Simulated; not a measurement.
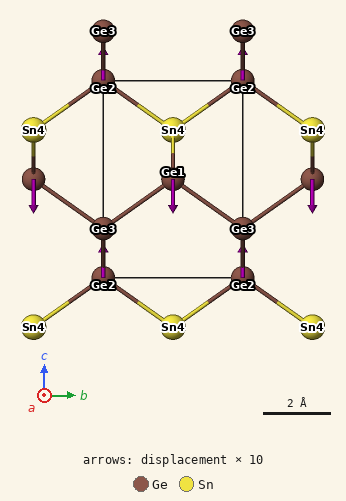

This is a relaxation of solid SnGe₃ (set up in P-4m2). The starting structure is drawn; purple arrows show the displacements (the part carried along by the change of the cell is left out), magnified 10 times.

A ball-and-stick model of the cell of the calculation, seen along the a axis.

Case: 3 of 4 Sn sites taken by Ge, cell and atoms relaxed.

Level of theory: DFT r2SCAN, scalar-relativistic, plane waves, PAW. Settings: plane-wave cutoff 500 eV; k-point mesh 10 × 10 × 8; occupations gaussian; smearing width 0.1 eV; no spin polarisation; cell and atoms relaxed; force threshold 0.015 eV/Å; at most 60 steps.

> Atoms of which element are displaced furthest, and by how much?

Germanium: up to 0.10 Å, against 0.00 Å for tin.

> What happened in the run?

The energy falls by 35.7 meV per atom in 4 accepted moves (5 points after the start). Largest force component: 1.4 eV/Å at the start, 0.006 eV/Å at the end. Pressure: 1.09 GPa at the start and −0.07 GPa at the end. The SCF was repeated once at an unchanged geometry on a basis and grid sized afresh for the cell, which shifted the energy by less than 0.05 meV per atom at most. The largest moves relative to the cell, 0.10 Å, are those of Ge1 and Ge2. Ge1 goes along −c. Sn stays in place. The drawn cell changes as follows: a = b 4.169 → 4.172 Å (+0.1 %), c 5.896 → 5.930 Å (+0.6 %); the volume changes by +0.7 %. Some distances before and after: Ge1–Sn4 2.553 → 2.621 Å, Ge1–Ge3 2.553 → 2.501 Å. Among the angles between lasting bonds that change: Sn4–Ge1–Sn4 109.5° → 105.5°, Ge1–Sn4–Ge1 109.5° → 105.5°, Ge3–Ge1–Ge3 109.5° → 113.1°. The space group stays P-4m2 (No. 115). Cost: 14 min on 1 thread of AMD EPYC (Zen 3), on a shared host, peak memory 0.77 GiB.
